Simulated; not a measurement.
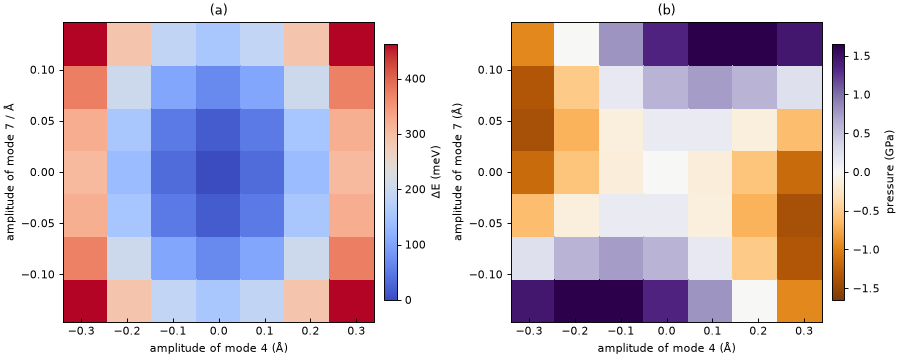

AlGaN₂ (P3m1, No. 156; 4 atoms in the cell). The energy is mapped over two normal modes frozen in (zone-centre modes of the 4-atom cell of this scan). The first coordinate is: amplitude of mode 4 (181 cm⁻¹), largest displacement; the second: amplitude of mode 7 (562 cm⁻¹), largest displacement. Nothing is relaxed (the cell and all other modes fixed). The scan uses a 7 × 7 grid; 25 points were computed and 24 follow by symmetry. Points are written as (first, second). Energies: meV per cell, counted from the lowest grid point. These are results of DFT PBEsol, scalar-relativistic, plane waves, PAW, not measurements. Settings: cutoff 520 eV, k-mesh 9×9×6 in the order of the run's cell vectors, gaussian smearing 0.05 eV, no spin polarisation.

Panel (a) is the energy and panel (b) the computed pressure on the same grid.

Drawn: one coloured cell a grid point.

How does the pressure vary over the map, and what is it at the lowest grid point?

Answer. It runs from −1.40 GPa at (−0.291 Å, 0.042 Å) to 1.65 GPa at (−0.194 Å, −0.126 Å). At the lowest grid point, (0.000 Å, 0.000 Å), it is 0.00 GPa.

| second ↓, first → | −0.291 | −0.194 | −0.097 | 0.000 | 0.097 | 0.194 | 0.291 |
| --- | --- | --- | --- | --- | --- | --- | --- |
| 0.126 | −0.95 | −0.01 | 0.79 | 1.36 | 1.64 | 1.65 | 1.45 |
| 0.084 | −1.34 | −0.51 | 0.17 | 0.60 | 0.73 | 0.60 | 0.26 |
| 0.042 | −1.40 | −0.69 | −0.14 | 0.15 | 0.14 | −0.14 | −0.61 |
| 0.000 | −1.16 | −0.56 | −0.15 | 0.00 | −0.15 | −0.56 | −1.16 |
| −0.042 | −0.61 | −0.14 | 0.14 | 0.15 | −0.14 | −0.69 | −1.40 |
| −0.084 | 0.26 | 0.60 | 0.73 | 0.60 | 0.17 | −0.51 | −1.34 |
| −0.126 | 1.45 | 1.65 | 1.64 | 1.36 | 0.79 | −0.01 | −0.95 |

PAW datasets: the set soft_1.

Time and hardware: the run behind this (4 atoms in its input) took 8.7 min of wall time on one thread of AMD EPYC 7R43 (Zen 3). The command was `dft run input.yaml --threads 1 --pin off --max-ram 2048MiB --backend cpu --events-out ev --progress --plain --runs-dir out`. The host was shared with other jobs. The program was a development build.
